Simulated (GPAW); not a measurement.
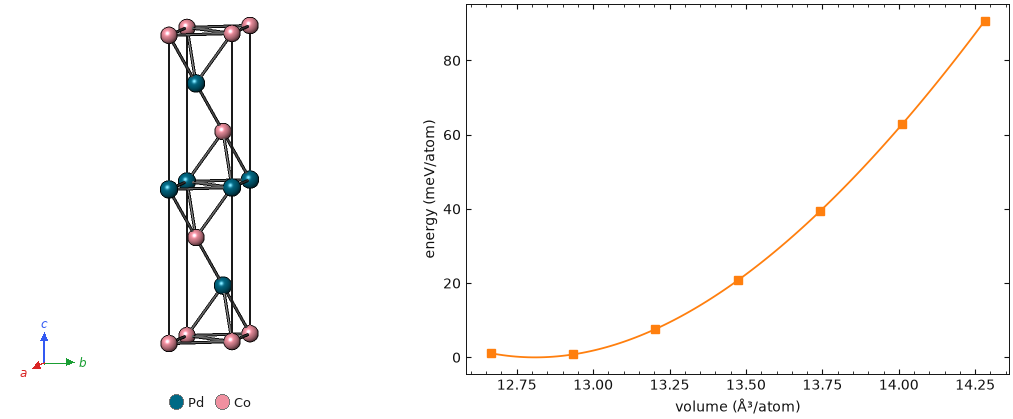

The figure shows the energy against volume for CoPd, space group R-3m (No. 166). The conventional cell is drawn beside the plot.

Structure:
```cif
data_structure
_symmetry_space_group_name_H-M 'P 1'
_symmetry_Int_Tables_number 1
_cell_length_a 4.5665
_cell_length_b 4.5665
_cell_length_c 4.5665
_cell_angle_alpha 34.284
_cell_angle_beta 34.284
_cell_angle_gamma 34.284
_cell_volume 26.95
loop_
_atom_site_label
_atom_site_type_symbol
_atom_site_fract_x
_atom_site_fract_y
_atom_site_fract_z
_atom_site_occupancy
Pd1 Pd 0.50000 0.50000 0.50000 1
Co1 Co 0.00000 0.00000 0.00000 1
```

Method: PAW DFT in plane waves, on a grid or in atomic orbitals, collinear spins; energies at scaled volumes of the given cell, shape and fractions fixed, counted from the fit's minimum, third-order Birch-Murnaghan fit (GPAW 26.7.0). Level: PBEsol, collinear spin.

| setting | value |
| --- | --- |
| k mesh | 11×11×11 |
| occupations | Fermi–Dirac |
| smearing width | 0.05 eV |
| potentials | PAW data sets made by gpaw setup for the functional |
| wave cutoff | 600 eV |
| program settings | basis pw |

From this curve and the settings, what does the calculation give for the pressure and cell moment at the same points?

The pressure falls from 1.90 GPa at volume 12.66 Å³/atom to −18.19 GPa at 14.28 Å³/atom, and changes sign near 12.78 Å³/atom. The cell moment rises from 2.16 μB at volume 12.66 Å³/atom to 2.20 μB at 14.28 Å³/atom.

```tsv
volume (Å³/atom)	pressure (GPa)	cell moment (μB)
12.66	1.90	2.16
12.93	-2.61	2.17
13.20	-6.59	2.18
13.47	-10.08	2.19
13.74	-13.15	2.19
14.01	-15.84	2.19
14.28	-18.19	2.20
```

Caveats: shape and atomic fractions are frozen while scaling, which makes layered, chain and framework solids too stiff.

The PBEsol equation of state behind this (2 atoms in its input) took 12 min on 4 MPI ranks of Arm Neoverse V2. The host was shared with other jobs.
